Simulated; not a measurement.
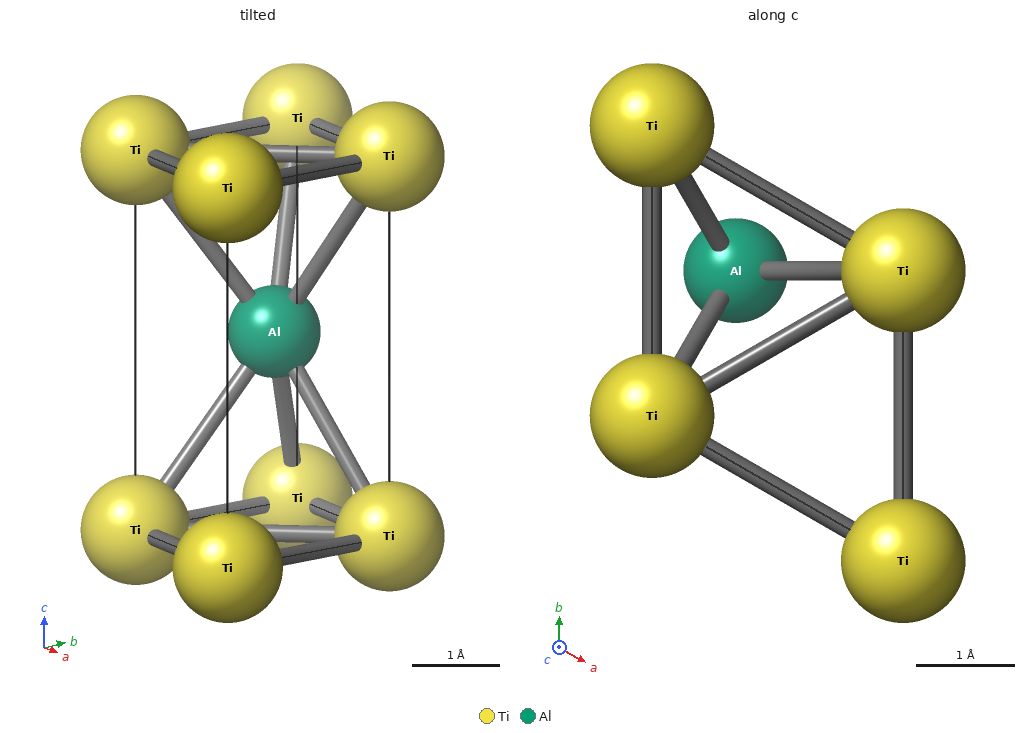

This ball-and-stick model is shown slightly off an axis and along the c axis. Atoms at the boundary of the conventional unit cell (the box) are drawn once for each face, edge or corner they touch.

Describe the arrangement of the atoms.

- The formula is TiAl.
- The symmetry is that of P-6m2 (No. 187), on a primitive hexagonal lattice.
- It has 2 atoms to the cell (1 Ti, 1 Al).
- The neighbours of Ti are six Ti and six Al in an anticuboctahedral arrangement (about 3.0 Å to Ti, 2.8 Å to Al). Each Al atom is coordinated by six Ti and six Al in an anticuboctahedral arrangement (about 2.8 Å to Ti, 3.0 Å to Al).
- The bonds build a three-dimensional framework.

The structure was taken from a structure listed in the Materials Project. The cell was then strained or its atoms displaced on purpose. It went into a calculation with the program.

The PBEsol single point behind this (2 atoms in its input) took 5.3 s (wall time) on 2 threads of Intel Xeon 6975P-C (Granite Rapids), with a peak memory of 0.56 GiB. The host was shared, and the program was a development build.
